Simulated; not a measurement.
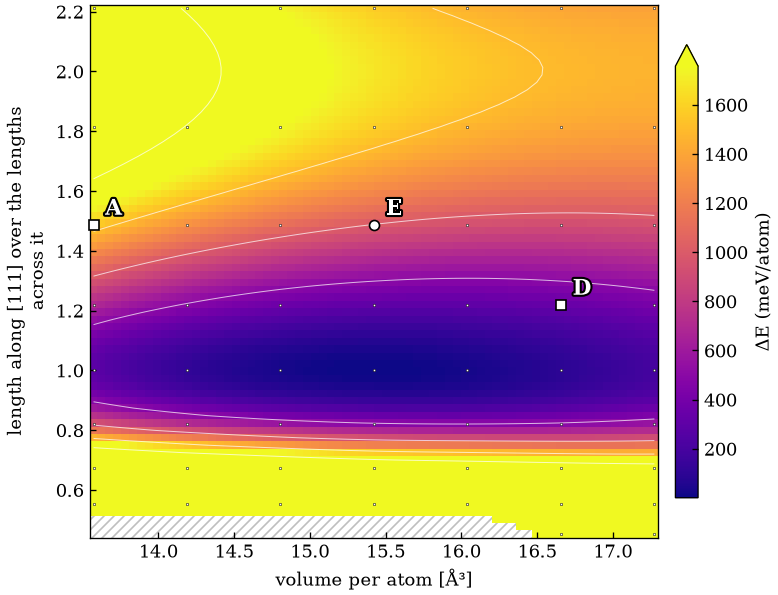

W (Im-3m, No. 229; 1 atom in the cell). The energy is mapped over volume and the cell's shape. Coordinates scanned: (1) volume per atom; (2) length along [111] over the lengths across it, relative to the cubic cell. Nothing is relaxed (symmetry fixes all fractional coordinates). The grid has 7 × 9 points. At 5 points there is no value (left out of the scan, as a rule where atoms come close). Points are written as (first, second). Energies are in meV/atom, from the lowest grid point. Method: DFT LDA, scalar-relativistic, plane waves, PAW. Settings: cutoff 420 eV, k-mesh 22×22×22, gaussian smearing 0.15 eV, no spin polarisation.

Drawn: a smooth colour map with a few white contour lines, dots at the grid points, one colour for all values above the top of the scale, hatched blanks where no value was computed, lettered points. Between grid points the surface is interpolated.

### Is A the lowest point of the computed grid?

No. A lies 1572 meV/atom above the lowest grid point, which is at (15.42 Å³, 1.000) [bcc].

### What kind of point is each of D, E: minimum, saddle, maximum or slope?

D: on a slope; E: on a slope. (In these two coordinates alone; a stationary point may lie a little off the grid point.)

### Rank the lettered points by energy, lowest first.

D (339 meV/atom), E (997 meV/atom), A (1572 meV/atom).

PAW datasets: the set soft_1.

The run behind this took 12 min of wall time on one thread of Arm Neoverse V1. Launch command: `dft run input.yaml --threads 1 --pin off --max-ram 2048MiB --backend cpu --events-out ev --progress --plain --runs-dir out`. The host was shared, so the time is rough. The program was a development build.
